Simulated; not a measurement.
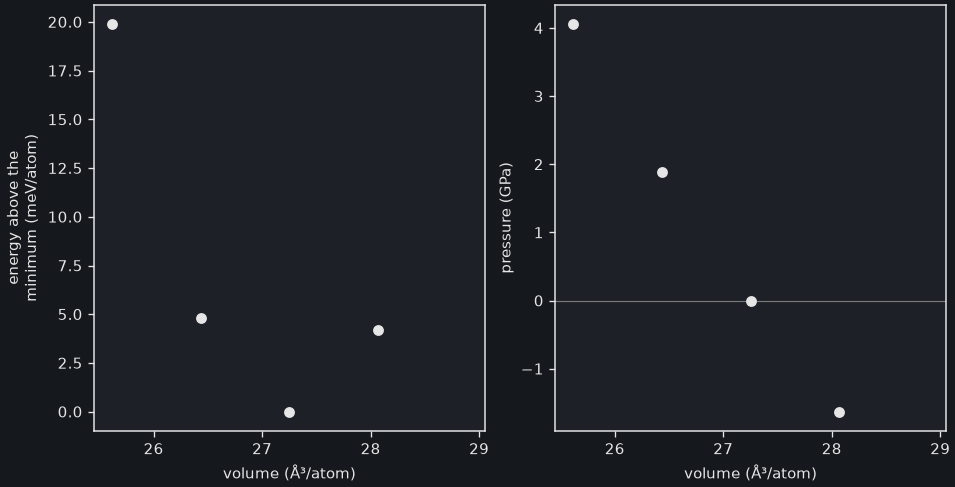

The picture above shows the energy above the minimum and pressure against volume for Y₂In, space group P6_3/mmc (No. 194).

Cell as given: a = 5.327 Å, b = 5.327 Å, c = 6.653 Å, α = 90.00°, β = 90.00°, γ = 120.00°; 6 atoms.

Calculation: third-order Birch-Murnaghan fit to density functional energies at scaled volumes of the given relaxed cell, shape and atoms relaxed at each volume (as far as symmetry leaves them free); energies count from the fitted minimum; plane waves with PAW datasets, Γ-centred k mesh. Level: PBEsol, no spin polarisation.

wave cutoff 420 eV; k mesh 12×12×6; occupations Gaussian; smearing width 0.1 eV.

The point at volume 28.887 Å³/atom is left out of the plot. What does the calculation give there?

| volume (Å³/atom) | energy above the minimum (meV/atom) | pressure (GPa) |
| --- | --- | --- |
| 28.887 | 16.2 | −3.03 |

Wall-clock times with 6 atoms in the input, where recorded: PBEsol fixed-volume relaxation (4 runs), 87 to 94 s each; PBEsol cell relaxation, 3 min. They ran on one thread of Arm Neoverse V1. Each time covers all that its run computed. The hosts were shared, so the times are rough. The program was a development build.
